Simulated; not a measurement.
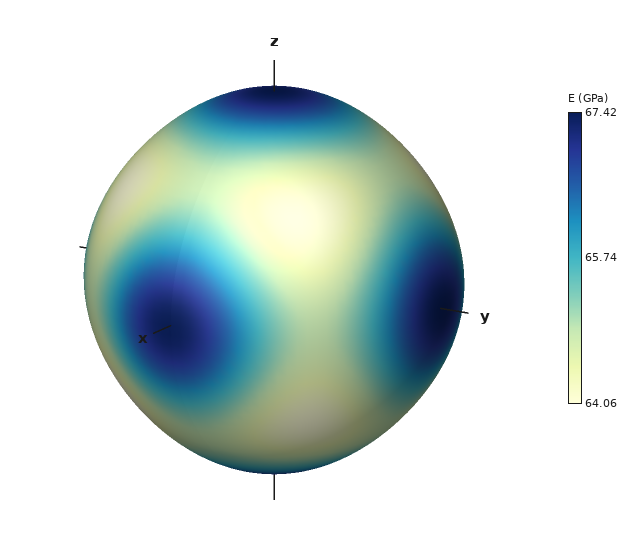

The plot gives the computed Young's modulus as a surface whose radius and colour give its value in each direction for BaF₂, space group Fm-3m (No. 225).

Starting cell:
```
CELL_PARAMETERS angstrom
0.00000 3.10005 3.10005
3.10005 0.00000 3.10005
3.10005 3.10005 0.00000
ATOMIC_POSITIONS crystal
Ba 0.00000 0.00000 0.00000
F 0.75000 0.75000 0.75000
F 0.25000 0.25000 0.25000
```

How it was computed, with an electronic-structure code: plane-wave DFT, no spin polarisation; elastic constants in Voigt order on the axes of the given cell. Level: LDA.

```tsv
setting	value
k mesh	6×6×6
occupations	fixed
potentials	built-in PAW
wave cutoff	420 eV
density cutoff	1680 eV
program settings	xc grid level 1
```

### How anisotropic is Young's modulus?

Over all directions E runs from 64 to 67 GPa, a ratio of 1.05, so the solid is nearly isotropic.

### What is E along the Cartesian axes and along their diagonal?

E is 67 GPa along x, y and z alike, and 64 GPa along the body diagonal x + y + z.

Keep in mind: cell stressed by over 3 GPa.

The computed values:

Stiffness matrix C (GPa), Voigt order:
```json
{"": "xx", "xx": "84.2", "yy": "31.1", "zz": "31.1", "yz": "0.0", "xz": "0.0", "xy": "0.0"}
{"": "yy", "xx": "31.1", "yy": "84.2", "zz": "31.1", "yz": "0.0", "xz": "0.0", "xy": "0.0"}
{"": "zz", "xx": "31.1", "yy": "31.1", "zz": "84.2", "yz": "0.0", "xz": "0.0", "xy": "0.0"}
{"": "yz", "xx": "0.0", "yy": "0.0", "zz": "0.0", "yz": "25.0", "xz": "0.0", "xy": "0.0"}
{"": "xz", "xx": "0.0", "yy": "0.0", "zz": "0.0", "yz": "0.0", "xz": "25.0", "xy": "0.0"}
{"": "xy", "xx": "0.0", "yy": "0.0", "zz": "0.0", "yz": "0.0", "xz": "0.0", "xy": "25.0"}
```

The LDA elastic-constant run behind this (3 atoms in its input) took 9.6 s (wall time) on 2 threads of Arm Neoverse V1, with a peak memory of 0.35 GiB. The command was `dft run input.yaml --threads 2 --pin off --max-ram 5632MiB --backend cpu --events-out ev --progress --plain --runs-dir out`. The host was shared, and the program was a development build.
